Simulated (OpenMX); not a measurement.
# GaN: 7 runs along one coordinate

System: GaN (P6₃mc, 4 atoms in the cell).
Method: Kohn-Sham DFT of a periodic cell, PBE, OpenMX 2013 PBE set, no spin polarisation (OpenMX 3.8.5).

The 7 runs differ only in the geometry, by an even scaling of the cell at fixed fractional positions. The structure derives from an entry of the Crystallography Open Database.

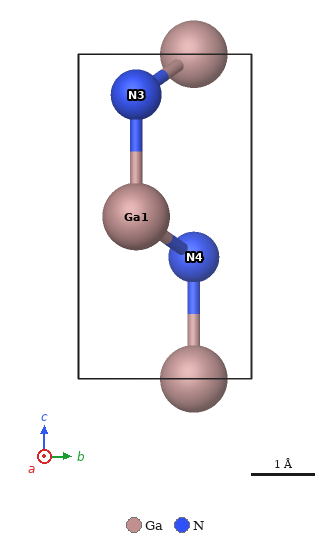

Figure 1. The structure of run 4 (ball-and-stick view of the cell of the calculation, along the a axis; atoms are numbered from 1 in the order of the input). An atom can appear more than once, as a periodic image.

### Input of run 4
```
System.CurrrentDirectory             ./
System.Name                          GaN
DATA.PATH                            ./DFT_DATA13
level.of.stdout                      1
level.of.fileout                     1
Species.Number                       2
<Definition.of.Atomic.Species
  Ga  Ga7.0-s2p2d1           Ga_PBE13
  N   N6.0-s2p2              N_PBE13
Definition.of.Atomic.Species>

Atoms.Number                         4
Atoms.SpeciesAndCoordinates.Unit     FRAC
<Atoms.SpeciesAndCoordinates
    1  Ga    0.6666666667    0.3333333333    0.5000000000   6.500  6.500
    2  Ga    0.3333333333    0.6666666667    0.0000000000   6.500  6.500
    3  N     0.6666666667    0.3333333333    0.8750000000   2.500  2.500
    4  N     0.3333333333    0.6666666667    0.3750000000   2.500  2.500
Atoms.SpeciesAndCoordinates>

Atoms.UnitVectors.Unit               Ang
<Atoms.UnitVectors
     3.1800000000    0.0000000000    0.0000000000
    -1.5900000000    2.7539607840    0.0000000000
     0.0000000000    0.0000000000    5.1660000000
Atoms.UnitVectors>

scf.XcType                           GGA-PBE
scf.SpinPolarization                 off
scf.ElectronicTemperature            580.226
scf.energycutoff                     500.0
scf.maxIter                          100
scf.EigenvalueSolver                 band
scf.Kgrid                            11 11 5
scf.Mixing.Type                      rmm-diisk
scf.Init.Mixing.Weight               0.05
scf.Min.Mixing.Weight                0.001
scf.Max.Mixing.Weight                0.3
scf.Mixing.History                   25
scf.Mixing.StartPulay                8
scf.criterion                        1.0e-8
scf.stress.tensor                    on
MD.Type                              nomd
Band.dispersion                      on
Band.Nkpath                          9
<Band.kpath
   17   0.000000  0.000000  0.000000    0.500000  0.000000  0.000000  G M
   10   0.500000  0.000000  0.000000    0.333333  0.333333  0.000000  M K
   20   0.333333  0.333333  0.000000    0.000000  0.000000  0.000000  K G
    9   0.000000  0.000000  0.000000    0.000000  0.000000  0.500000  G A
   17   0.000000  0.000000  0.500000    0.500000  0.000000  0.500000  A L
   10   0.500000  0.000000  0.500000    0.333333  0.333333  0.500000  L H
   20   0.333333  0.333333  0.500000    0.000000  0.000000  0.500000  H A
    9   0.500000  0.000000  0.500000    0.500000  0.000000  0.000000  L M
    9   0.333333  0.333333  0.000000    0.333333  0.333333  0.500000  K H
Band.kpath>
```

Command:
```bash
openmx GaN.dat -nt 1 > GaN.std
```

Run 2 has the same physical settings and fractional positions; its lattice vectors (Å) are:
```
   3.137022    0.000000    0.000000
  -1.568511    2.716741    0.000000
   0.000000    0.000000    5.096181
```

### Results, with one run withheld

| run | volume per atom (Å³) | free energy per atom, from the lowest run given (meV) | gap on the mesh (eV) |
| --- | --- | --- | --- |
| 1 | 10.632 | 85.94 | 2.87 |
| 2 | 10.858 | ? | ? |
| 3 | 11.084 | 32.38 | 2.54 |
| 4 | 11.310 | 15.90 | 2.39 |
| 5 | 11.537 | 5.53 | 2.23 |
| 6 | 11.763 | 0.37 | 2.08 |
| 7 | 11.989 | 0.00 | 1.93 |

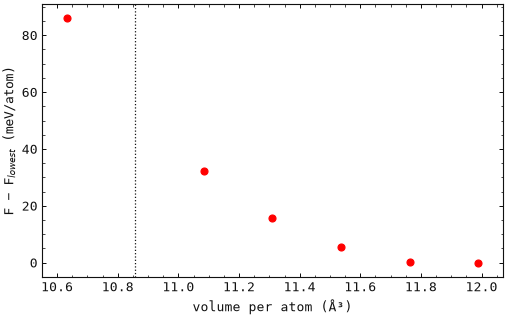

Figure 2. Free energy per atom of the runs given; the dotted line marks run 2.

Fit the runs given and predict run 2.

A cubic polynomial in V^(−2/3) (the Birch–Murnaghan form), fitted to the 6 runs given, misses them by at most 0.06 meV per atom. With x = V^(−2/3) − 0.19776 Å⁻², it reads F = 12.594 + 4474.9 x + 3.9127e+05 x² + 9.4645e+05 x³ (meV per atom). At run 2 it gives 55.41 meV per atom, and the run itself gives 55.54. The fit has its minimum at 11.894 Å³ per atom, where V d²F/dV² gives 165 GPa. Cell shape and fractional positions are held, so this is the stiffness under even scaling; the relaxed bulk modulus wasn't computed. The gap on the mesh goes, without turning, from 2.87 eV in run 1 to 1.93 eV in run 7; run 2 has 2.70 eV. These are gaps of this functional on this mesh, which can miss the band edges; they aren't the measured gap.

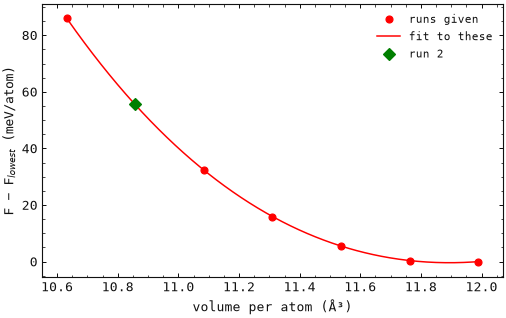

Figure 3. The fit and the withheld run.

### Some lines of the output (run 2)
```
[...]
  Cell_Volume =    293.094057952891 (Bohr^3)
        Total energy (Hartree) at MD = 1
   kloop=0
   kloop=1
   kloop=302
```

Notes: Points of doubt noted for this run: few d functions beyond semicore. With a small basis of atomic orbitals these values can differ much from converged plane-wave results.

Wall-clock times with 4 atoms in the input: PBE single point (6 runs), 3.7 to 4.1 min each; PBE band structure, 4.4 min. They ran on one thread of AMD EPYC 7571. This isn't a like-for-like benchmark. The hosts were shared with other jobs, which can slow a run.
